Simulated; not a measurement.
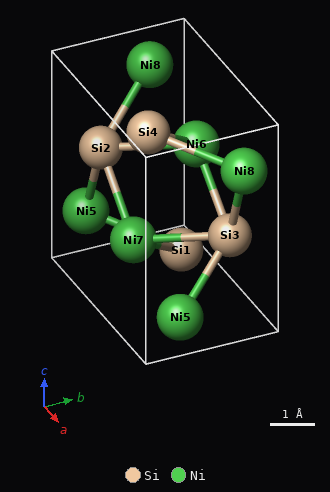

**Figure 1.** The structure (ball-and-stick view of the cell of the calculation, seen at an oblique angle; atoms are numbered from 1 in the order of the input). An atom can appear more than once, as a periodic image.

# What a change does: single-point calculation on NiSi

System: NiSi (P1, 8 atoms in the cell).
Method of the first run: DFT PBE, scalar-relativistic, plane waves, PAW, no spin polarisation.

The structure derives from an entry of the Crystallography Open Database. Text and figures count atoms from 1; the logs count them from 0 in places.

The input, the first run:
```yaml
crystal:
  lattice:
    - [5.1540864075, 0.0, 0.0]
    - [0.0, 3.3754900134, 0.0]
    - [0.0, 0.0, 5.6197139366]
  atoms:
    - { symbol: Si, position: [0.3174350522, 0.7533650923, 0.0843068174] }
    - { symbol: Si, position: [0.1747540457, 0.246883758, 0.5835079384] }
    - { symbol: Si, position: [0.8232057801, 0.7600875162, 0.4129601707] }
    - { symbol: Si, position: [0.680006385, 0.2458447423, 0.9179341907] }
    - { symbol: Ni, position: [0.009702275, 0.2517327798, 0.1923685261] }
    - { symbol: Ni, position: [0.4904715454, 0.7427150586, 0.6860218135] }
    - { symbol: Ni, position: [0.5097083958, 0.2543774837, 0.3089293297] }
    - { symbol: Ni, position: [0.9947165208, 0.7449935692, 0.8139712135] }
basis:
  ecutwfc: 420
kpoints:
  mp_grid: { grid: [8, 10, 6] }
hamiltonian:
  xc: pbe
scf:
  occupations: { method: gaussian, width: 0.15 }
output:
  forces: true
  stress: true
  eigenvalues: true
```

Launched with:
```bash
dft run input.yaml --threads 2 --pin off --max-ram 5120MiB --backend cpu --events-out ev --progress --plain --runs-dir out
```

Hardware: 2 threads of Arm Neoverse V1, 24 GiB of memory available, shared host.

Output, shortened to warnings, some set-up lines, iterations and results (the first run):
```
Basis set: ecut = 420 eV, 1913 PW (Γ), exchange–correlation on 72×48×80 points (8 copies of the dense FFT grid, shifted against one another)
Symmetry: 1 space group operations
k-points: 244 of 480 (time reversal used)
Initial density: superposition of atomic densities (neutral atoms: chi_scale 0, normalization atom), corrected by the library's trained network
[...]
SCF iter   1: F=—  HF=-25906.139495 eV  |F-HF|=—  |Δ(HF+E_count)|=         —  Δρ=3.49e-3  dr2=3.42e-3  ethr=1.77e-3  ⟨swp⟩=7.0  Hψ=50030  notcnv=0
SCF iter   2: F=—  HF=-25906.139712 eV  |F-HF|=—  |Δ(HF+E_count)|=   2.16e-4  Δρ=1.99e-3  dr2=1.60e-3  ethr=3.89e-6  ⟨swp⟩=2.0  Hψ=25312  notcnv=0
SCF iter   3: F=—  HF=-25906.139833 eV  |F-HF|=—  |Δ(HF+E_count)|=   1.21e-4  Δρ=7.99e-4  dr2=3.81e-4  ethr=1.82e-6  ⟨swp⟩=2.0  Hψ=16990  notcnv=0
SCF iter   4: F=—  HF=-25906.139784 eV  |F-HF|=—  |Δ(HF+E_count)|=   4.89e-5  Δρ=2.42e-4  dr2=4.83e-5  ethr=4.33e-7  ⟨swp⟩=2.4  Hψ=17523  notcnv=0
SCF iter   5: F=—  HF=-25906.139777 eV  |F-HF|=—  |Δ(HF+E_count)|=   6.46e-6  Δρ=6.41e-5  dr2=4.37e-6  ethr=5.49e-8  ⟨swp⟩=2.3  Hψ=19057  notcnv=0
SCF iter   6: F=—  HF=-25906.139776 eV  |F-HF|=—  |Δ(HF+E_count)|=   7.23e-7  Δρ=2.35e-5  dr2=4.93e-7  ethr=4.96e-9  ⟨swp⟩=2.0  Hψ=18087  notcnv=0
SCF iter   7: F=—  HF=-25906.139776 eV  |F-HF|=—  |Δ(HF+E_count)|=  1.53e-10  Δρ=1.26e-5  dr2=1.08e-7  ethr=1.14e-10  ⟨swp⟩=8.4  Hψ=55190  notcnv=0
SCF iter   8: F=-25906.139776 eV  HF=-25906.139776 eV  |F-HF|=3.52e-8  |Δ(HF+E_count)|=   9.97e-9  Δρ=6.39e-6  dr2=2.96e-8  ethr=1.14e-10  ⟨swp⟩=4.0  Hψ=45477  notcnv=0
SCF 1 converged in 8 iterations: F = -25906.139776 eV  dr2 = 2.96e-8
SCF converged after 8 iterations
Free energy (F): -25906.139776 eV
Harris-Foulkes:  -25906.139776 eV  (|F-HF|=3.52e-8)
Internal energy: -25906.119914 eV  (E = F + TS)
E sigma→0 (E₀):  -25906.129845 eV
Entropy (-TS):   -0.019863 eV (-2.483 meV/atom)
Fermi energy:    14.554436 eV
--- Per-component energies (eV) ---
  E_band       = -1316.204523
  E_kinetic    = 1309.030491
  E_local      = -17896.328425  (includes V_loc(G=0)·N_el)
  E_nonlocal   = 2636.339460
  E_hartree    = 7690.522512
  E_xc         = -568.795160
  E_vxc        = -636.449738  (∫ρ·V_xc dr)
  E_paw        = -8568.515961  (= ΣΔE_a)
  E_vpaw       = -2109.867167  (= ΣTr[D̂ρ^β])
  E_aug_tail   = 0.002191  (compensation charges beyond the density's cutoff)
  E_ewald      = -10508.375022
  E_smearing   = -0.019863  (= −TS)
  E_closure    = -0.000000  (closes the sum)
  Σ components = -25906.139776   (vs F -25906.139776, Δ=0.00e0)
--- Forces (eV/Å), atoms counted from 1 ---
  atom   1  Si     0.33346878    -0.03028817     0.04020045
  atom   2  Si     0.29942255     0.00524650     0.03723943
  atom   3  Si    -0.23179663    -0.28255208     0.26158231
  atom   4  Si    -0.08416242    -0.00275756    -0.16830461
  atom   5  Ni    -0.03758327     0.10662433    -0.26729026
  atom   6  Ni     0.15395756     0.15417475     0.10781634
  atom   7  Ni    -0.13659139    -0.03846150     0.13884881
  atom   8  Ni    -0.29671247     0.08801058    -0.15008811
  max |Σ_I F_I| component: 4.36e-6 eV/Å
--- Stress (GPa, compression-positive) ---
        0.152366       0.087280       0.317865
        0.087280       0.121358      -0.225810
        0.317865      -0.225810       0.138380
  P = ⅓ Tr σ = 0.1374 GPa (1.374 kbar)
```

For the second run the input was changed thus:
```diff
+  symmetry: { detect: false }
+  initial_density: { chi_scale: 0.0 }
```

Predict how the results change.

Both reach the same energy, so the change doesn't alter the result. The SCF takes 9 iterations against 8. The two runs start from different initial densities, which also moves the count.

Output, shortened to warnings, some set-up lines, iterations and results (the second run):
```
Basis set: ecut = 420 eV, 1913 PW (Γ), exchange–correlation on 72×48×80 points (8 copies of the dense FFT grid, shifted against one another)
Symmetry: 1 space group operations
k-points: 244 of 480 (time reversal used)
Initial density: superposition of atomic densities (chi_scale 0, normalization cell)
[...]
SCF iter   1: F=—  HF=-25907.851406 eV  |F-HF|=—  |Δ(HF+E_count)|=         —  Δρ=1.03e-1  dr2=1.03e1  ethr=3.10e-3  ⟨swp⟩=7.1  Hψ=49028  notcnv=0
SCF iter   2: F=—  HF=-25906.751153 eV  |F-HF|=—  |Δ(HF+E_count)|=    1.10e0  Δρ=3.90e-2  dr2=2.22e0  ethr=3.10e-3  ⟨swp⟩=2.3  Hψ=20271  notcnv=0  defer=613
SCF iter   3: F=—  HF=-25906.221787 eV  |F-HF|=—  |Δ(HF+E_count)|=   5.29e-1  Δρ=1.97e-2  dr2=5.00e-1  ethr=2.53e-3  ⟨swp⟩=2.5  Hψ=17492  notcnv=0  defer=613
SCF iter   4: F=—  HF=-25906.139939 eV  |F-HF|=—  |Δ(HF+E_count)|=   8.18e-2  Δρ=6.78e-3  dr2=2.59e-2  ethr=5.68e-4  ⟨swp⟩=2.1  Hψ=16875  notcnv=0  defer=604
SCF iter   5: F=—  HF=-25906.139961 eV  |F-HF|=—  |Δ(HF+E_count)|=   2.17e-5  Δρ=2.08e-3  dr2=4.31e-3  ethr=2.94e-5  ⟨swp⟩=2.5  Hψ=17664  notcnv=0  defer=602
SCF iter   6: F=—  HF=-25906.139792 eV  |F-HF|=—  |Δ(HF+E_count)|=   1.68e-4  Δρ=5.50e-4  dr2=3.20e-4  ethr=4.90e-6  ⟨swp⟩=1.7  Hψ=15776  notcnv=0  defer=602
SCF iter   7: F=—  HF=-25906.139785 eV  |F-HF|=—  |Δ(HF+E_count)|=   7.42e-6  Δρ=3.36e-4  dr2=8.07e-5  ethr=3.64e-7  ⟨swp⟩=2.3  Hψ=20033  notcnv=0  defer=602
SCF iter   8: F=—  HF=-25906.139777 eV  |F-HF|=—  |Δ(HF+E_count)|=   8.01e-6  Δρ=6.37e-5  dr2=3.26e-6  ethr=9.17e-8  ⟨swp⟩=2.6  Hψ=20721  notcnv=0  defer=602
SCF iter   9: F=-25906.139776 eV  HF=-25906.139776 eV  |F-HF|=4.32e-8  |Δ(HF+E_count)|=   4.07e-7  Δρ=9.50e-6  dr2=5.93e-8  ethr=1.14e-10  ⟨swp⟩=10.4  Hψ=68222  notcnv=0
SCF 1 converged in 9 iterations: F = -25906.139776 eV  dr2 = 5.93e-8
SCF converged after 9 iterations
Free energy (F): -25906.139776 eV
Harris-Foulkes:  -25906.139776 eV  (|F-HF|=4.32e-8)
Internal energy: -25906.119914 eV  (E = F + TS)
E sigma→0 (E₀):  -25906.129845 eV
Entropy (-TS):   -0.019863 eV (-2.483 meV/atom)
Fermi energy:    14.554379 eV
--- Per-component energies (eV) ---
  E_band       = -1316.209883
  E_kinetic    = 1309.030125
  E_local      = -17896.353701  (includes V_loc(G=0)·N_el)
  E_nonlocal   = 2636.347370
  E_hartree    = 7690.542790
  E_xc         = -568.794468
  E_vxc        = -636.448790  (∫ρ·V_xc dr)
  E_paw        = -8568.519199  (= ΣΔE_a)
  E_vpaw       = -2109.874474  (= ΣTr[D̂ρ^β])
  E_aug_tail   = 0.002191  (compensation charges beyond the density's cutoff)
  E_ewald      = -10508.375022
  E_smearing   = -0.019863  (= −TS)
  E_closure    = -0.000000  (closes the sum)
  Σ components = -25906.139776   (vs F -25906.139776, Δ=0.00e0)
--- Forces (eV/Å), atoms counted from 1 ---
  atom   1  Si     0.33350151    -0.03028825     0.04018639
  atom   2  Si     0.29939014     0.00524519     0.03723414
  atom   3  Si    -0.23176028    -0.28254143     0.26157913
  atom   4  Si    -0.08420169    -0.00275757    -0.16829169
  atom   5  Ni    -0.03758442     0.10661401    -0.26725922
  atom   6  Ni     0.15395662     0.15417550     0.10785431
  atom   7  Ni    -0.13661879    -0.03846727     0.13877498
  atom   8  Ni    -0.29669597     0.08801093    -0.15009278
  max |Σ_I F_I| component: 1.47e-5 eV/Å
--- Stress (GPa, compression-positive) ---
        0.152820       0.087277       0.317872
        0.087276       0.121592      -0.225799
        0.317872      -0.225800       0.138529
  P = ⅓ Tr σ = 0.1376 GPa (1.376 kbar)
```

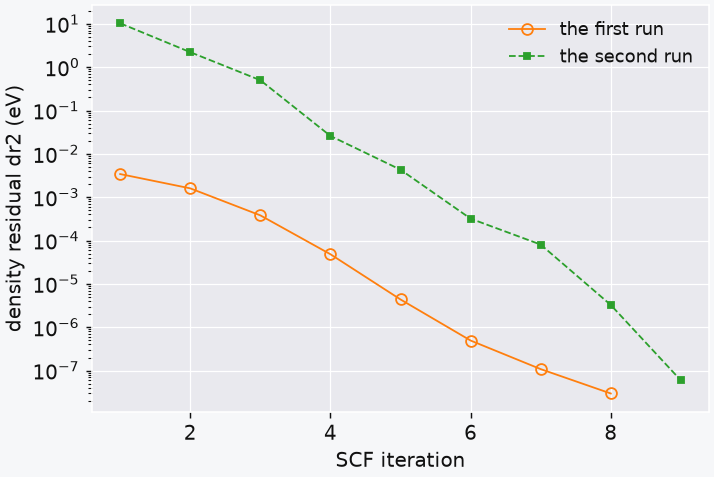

**Figure 2.** Convergence of the two runs: density residual dr2 against the SCF iteration. The first run takes 8 iterations in all, and the second run takes 9.

The two runs side by side:

| quantity | the first run | the second run |
| --- | --- | --- |
| outcome | converged | converged |
| free energy per atom (eV) | −3238.2675 | −3238.2675 |
| energy per atom, smearing taken to zero (eV) | −3238.2662 | −3238.2662 |
| gap on the mesh (eV) | 0.00 | 0.00 |
| pressure (GPa) | 0.14 | 0.14 |
| largest force (eV/Å) | 0.449 | 0.449 |
| SCF iterations | 8 | 9 |
| irreducible k-points | 244 | 244 |
| plane waves at Γ | 1913 | 1913 |
| wall time (shared host) | 83 s | 87 s |

For both runs: The run has no spin polarisation, so a magnetic state may lie lower.
